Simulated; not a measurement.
## Run report: NaH, field-gradient calculation

The run: field-gradient calculation of NaH (R-3m, 2 atoms in the cell). Method and program: DFT, PBEsol, PAW with the program's default frozen-core files, scalar-relativistic, no spin polarisation.

The structure derives from an entry of the Crystallography Open Database. It belongs to a series of runs on one base structure; here: equal xy, yz and zx shear strains of -1 %, PAW files.

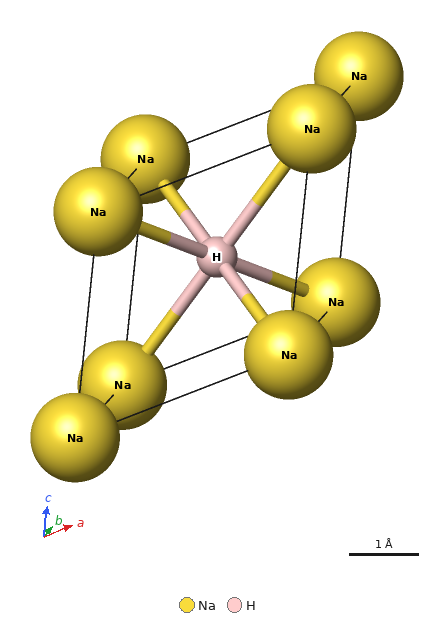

The structure (ball-and-stick view of the cell of the calculation, seen slightly off an axis). Near neighbours in the crystal (not all of them lie inside the picture): Na has 6 H at 2.44 Å; H has 6 Na at 2.44 Å.

### Summary

| quantity | value |
| --- | --- |
| outcome | converged |
| space group (tolerance 0.01 Å) | R-3m (166) |
| electrons treated | 10 |
| free energy | −1491.9040 eV |
| Fermi energy | 2.537 eV |
| gap on the k-point mesh | 3.79 eV |
| pressure | −1.19 GPa |
| field gradient V_zz (10²¹ V/m²) | Na 0.0507, H −0.0015 |
| largest force (length of the vector) | under 0.001 eV/Å |
| hardware | 1 thread of Arm Neoverse V1, 112 GiB of memory available, shared host |
| wall time | 2.5 s |
| peak memory | 0.3 GiB |

### The input
```yaml
crystal:
  lattice:
    - [-0.0244, 2.4278, 2.4278]
    - [2.4278, -0.0244, 2.4278]
    - [2.4278, 2.4278, -0.0244]
  atoms:
    - { symbol: Na, position: [0.0, 0.0, 0.0] }
    - { symbol: H, position: [0.5, 0.5, 0.5] }
kpoints:
  mp_grid: { grid: [9, 9, 9] }
scf:
  occupations: { method: fermi_dirac, width: 0.03 }
hamiltonian:
  xc: pbesol
  pseudopotentials: { kind: paw }
output:
  forces: true
  stress: true
  eigenvalues: true
  efg: { contact_densities: true }
  write_density: true
  write_potential: true
  elf: true
  volumetric_format: npy
```

Command:
```bash
dft run input.yaml --threads 1 --pin off --max-ram 3072MiB --backend cpu --events-out ev --progress --plain --runs-dir out
```

### Output
```
Engine: dft, aarch64-unknown-linux-gnu
Pseudopotentials: kind: paw
Pseudopotential: Na, paw, valence charge 9, recommended cutoff 420 eV (normal), Na.paw
Pseudopotential: H, paw, valence charge 1, recommended cutoff 420 eV (normal), H.paw
Functional definition: PBEsol
  exchange = pbesol_x
  correlation = pbesol_c
Crystal: 2 atoms, lattice volume = 29.051 Å³
Basis set: ecut = 420 eV, 543 PW (Γ), exchange–correlation on 48×48×48 points (8 copies of the dense FFT grid, shifted against one another)
Bands: 9, of which v1, the nominal top of the filled ones, is band 5 counted from 1 (4 counted from 0)
Symmetry: 12 space group operations
Space group: R-3m (ITA 166), of the structure as read, at distance tolerance 3.1e-5 Å
k-points: 85 of 729
Non-local potential: Na, projectors of the file, l = 0: 3, l = 1: 2, l = 2: 1
Non-local potential: H, projectors of the file, l = 0: 2, l = 1: 1
PAW form: soft (Blöchl's): semilocal exchange-correlation on the pseudo side does not see the compensation charge
PAW frozen core: Na, regenerated for the run's functional, and the local potential with it (the file was generated under x = pbe(κ = 0.804, μ = 0.2195149727645171), c = pbe(β = 0.06672455060314922))
PAW one-centre angular grid: Na, 110 points (default); XC on 64 Gauss nodes
PAW one-centre angular grid: H, 110 points (default); XC on 64 Gauss nodes
Initial density: superposition of atomic densities (neutral atoms: chi_scale 0, normalization atom), corrected by the library's trained network
Initial wavefunctions: pseudopotential atomic-orbital guess
Functional: x = pbesol(κ = 0.804, μ = 0.12345679012345678), c = pbesol(β = 0.046)
SCF iter   1: F=—  HF=-1491.908214 eV  |F-HF|=—  |Δ(HF+E_count)|=         —  Δρ=6.35e-3  dr2=1.02e-2  ethr=1.77e-3  ⟨swp⟩=5.8  Hψ=5101  notcnv=0
preconditioner: auto → none  [insulator: Δε(μ)=3.687 eV  Ē_g=10.742 eV  σ=0.030 eV  W_gap=1.00  n_scr=8 (ndim 8)  ℏωp=9.7 eV  f_vac=0.000  D(μ)=0.00/eV (n_scr^D=0)  ε∞_Penn≈1.8]
SCF iter   2: F=—  HF=-1491.904324 eV  |F-HF|=—  |Δ(HF+E_count)|=   3.89e-3  Δρ=1.80e-3  dr2=8.46e-4  ethr=1.02e-4  ⟨swp⟩=2.0  Hψ=1710  notcnv=0
SCF iter   3: F=—  HF=-1491.904054 eV  |F-HF|=—  |Δ(HF+E_count)|=   2.70e-4  Δρ=7.97e-5  dr2=1.14e-6  ethr=8.46e-6  ⟨swp⟩=2.0  Hψ=846  notcnv=0
SCF iter   4: F=—  HF=-1491.904045 eV  |F-HF|=—  |Δ(HF+E_count)|=   9.31e-6  Δρ=2.11e-5  dr2=7.68e-8  ethr=1.14e-8  ⟨swp⟩=2.0  Hψ=854  notcnv=0
iter 5 did not close the SCF: its close was put off for the readings that it lacked (scf_convergence_deferred on its scf_iter line)
SCF iter   5: F=-1491.904045 eV  HF=-1491.904045 eV  |F-HF|=4.99e-10  |Δ(HF+E_count)|=   2.42e-7  Δρ=4.03e-6  dr2=3.58e-9  ethr=7.68e-10  ⟨swp⟩=3.0  Hψ=1190  notcnv=0
SCF iter   6: F=-1491.904045 eV  HF=-1491.904045 eV  |F-HF|=1.89e-11  |Δ(HF+E_count)|=  2.74e-10  Δρ=4.12e-7  dr2=1.32e-11  ethr=3.58e-11  ⟨swp⟩=4.0  Hψ=3316  notcnv=0
SCF 1 converged in 6 iterations: F = -1491.904045 eV  dr2 = 1.32e-11
  greatest PAW one-centre occupation: 0.999 electrons in one spin orbital (limit 2), on the Na atom at site 0 (counted from 0), in its partial waves of l = 0
SCF converged after 6 iterations
Free energy (F): -1491.904045 eV
Harris-Foulkes:  -1491.904045 eV  (|F-HF|=1.89e-11)
Internal energy: -1491.904045 eV  (E = F + TS)
E sigma→0 (E₀):  -1491.904045 eV
Fermi energy:    2.536990 eV
--- Per-component energies (eV) ---
  E_band       = -227.850179
  E_kinetic    = 133.529180
  E_local      = -1338.187240  (includes V_loc(G=0)·N_el)
  E_nonlocal   = 117.198023
  E_hartree    = 479.954991
  E_xc         = -47.033715
  E_vxc        = -60.903997  (∫ρ·V_xc dr)
  E_paw        = -253.795633  (= ΣΔE_a)
  E_vpaw       = -39.395081  (= ΣTr[D̂ρ^β])
  E_aug_tail   = -0.001080  (compensation charges beyond the density's cutoff)
  E_ewald      = -583.623264
  E_core_change = 0.054694  (= ΣΔE_core)
  E_smearing   = -0.000000  (= −TS)
  E_closure    = -0.000000  (closes the sum)
  Σ components = -1491.904045   (vs F -1491.904045, Δ=0.00e0)
--- Forces (eV/Å), atoms counted from 1 ---
  atom   1  Na    -0.00000000     0.00000000    -0.00000000
  atom   2  H     -0.00000000     0.00000000     0.00000000
  max |Σ_I F_I| component: 6.74e-31 eV/Å
--- Stress (GPa, compression-positive) ---
       -1.185011       0.209691       0.209691
        0.209691      -1.185011       0.209691
        0.209691       0.209691      -1.185011
  P = ⅓ Tr σ = -1.1850 GPa (-11.850 kbar)
--- PAW observables at the nuclei: V_zz in 10²¹ V/m², potentials from the cell's mean, atoms counted from 1 ---
  atom   1  Na V_zz =    +0.050725   η = 0.0000   by run symmetry: allowed
            electrostatic potential = -972.877592 V   contact ρ = 5876.570899 e/Å³
  atom   2  H  V_zz =    -0.001502   η = 0.0000   by run symmetry: allowed
            electrostatic potential = -37.006991 V   contact ρ = 2.554003 e/Å³
--- Band table (eV; the first three rows and the last of 85) ---
  k-point 0: bands = ["-49.3121", "-21.3610", "-21.3589", "-21.3589", "-2.9308", "10.8603", "15.7445", "15.7445", "16.0992"]
  k-point 1: bands = ["-49.3114", "-21.3695", "-21.3619", "-21.3601", "-2.7234", "10.1521", "13.4984", "15.0875", "15.3783"]
  k-point 2: bands = ["-49.3096", "-21.3952", "-21.3652", "-21.3629", "-2.1244", "8.2014", "12.0778", "14.3882", "14.6409"]
  k-point 84: bands = ["-49.3054", "-21.4467", "-21.3771", "-21.3718", "-0.0326", "4.5425", "9.7741", "13.1419", "13.9340"]
```

### File rho_z.tsv
```
# z_ang	rho[e/angstrom^3]
# format = dft-planar-average/11
# lattice	-0.024400000	2.427800000	2.427800000
# lattice	2.427800000	-0.024400000	2.427800000
# lattice	2.427800000	2.427800000	-0.024400000
# sites	2
# site	11	0.000000000	0.000000000	0.000000000
# site	1	2.415600000	2.415600000	2.415600000
0.000000	1.118205e0
0.143063	1.033846e0
0.286126	8.120790e-1
0.429189	5.350699e-1
0.572252	2.986146e-1
0.715315	1.587366e-1
0.858379	1.045699e-1
1.001442	9.249221e-2
1.144505	9.570741e-2
1.287568	1.073254e-1
1.430631	1.230158e-1
1.573694	1.378362e-1
1.716757	1.444340e-1
1.859820	1.378362e-1
2.002883	1.230158e-1
2.145946	1.073254e-1
2.289010	9.570741e-2
2.432073	9.249221e-2
2.575136	1.045699e-1
2.718199	1.587366e-1
2.861262	2.986146e-1
3.004325	5.350699e-1
3.147388	8.120790e-1
3.290451	1.033846e0
```

### File v_z.tsv
```
# z_ang	v_es[eV]	v_tot[eV]
# format = dft-planar-average/11
# xc	pbesol
# density_cutoff_ev	1680
# datasets	Na=:simpson_from_first_knot:soft:shift=-749619	H=:simpson_from_first_knot:soft
# lattice	-0.024400000	2.427800000	2.427800000
# lattice	2.427800000	-0.024400000	2.427800000
# lattice	2.427800000	2.427800000	-0.024400000
# sites	2
# site	11	0.000000000	0.000000000	0.000000000
# site	1	2.415600000	2.415600000	2.415600000
0.000000	-4.637759e0	-1.281207e1
0.143063	-4.226283e0	-1.235875e1
0.286126	-3.076157e0	-1.109415e1
0.429189	-1.453111e0	-9.287484e0
0.572252	2.733083e-1	-7.316116e0
0.715315	1.728430e0	-5.591002e0
0.858379	2.738441e0	-4.346359e0
1.001442	3.340683e0	-3.632261e0
1.144505	3.684008e0	-3.324508e0
1.287568	3.654903e0	-3.485416e0
1.430631	3.255041e0	-4.069833e0
1.573694	2.815979e0	-4.676248e0
1.716757	2.597607e0	-4.960390e0
1.859820	2.815979e0	-4.676248e0
2.002883	3.255041e0	-4.069833e0
2.145946	3.654903e0	-3.485416e0
2.289010	3.684008e0	-3.324508e0
2.432073	3.340683e0	-3.632261e0
2.575136	2.738441e0	-4.346359e0
2.718199	1.728430e0	-5.591002e0
2.861262	2.733083e-1	-7.316116e0
3.004325	-1.453111e0	-9.287484e0
3.147388	-3.076157e0	-1.109415e1
3.290451	-4.226283e0	-1.235875e1
```

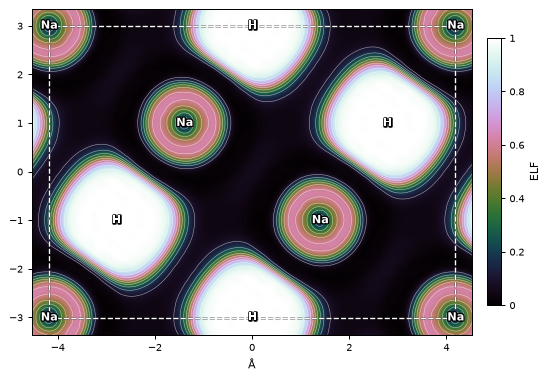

ELF on the (110) plane of the conventional cell. Na–H (2.44 Å): the ELF climbs to about 1 towards the hydrogen, as it does in any bond to H. The strong features right at Na lie inside the PAW spheres (semicore, d or f shells) and say nothing about bonding. The plotted fields are those of the smooth pseudo-waves, so they aren't physical inside the PAW spheres.

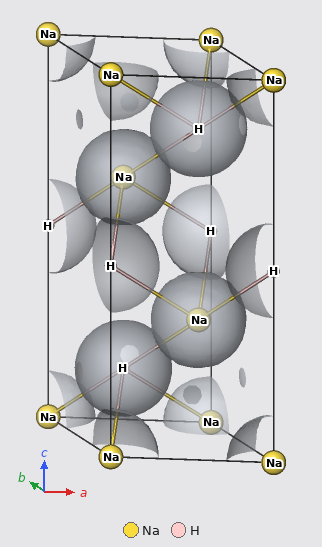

Isosurface of the valence charge density (pseudo) at 0.1 e/Å³ (grey), seen slightly off an axis. Sticks mark near contacts. The outline is the cell set on symmetry axes. At this value the density breaks into separate islands; it holds about 90 % of the electrons treated as valence (semicore included). It is pinched off along the Na–H (2.44 Å) contacts. On the grid the lowest density along these lines, outside the cores, is 0.08 e/Å³ (Na–H, 2.44 Å).
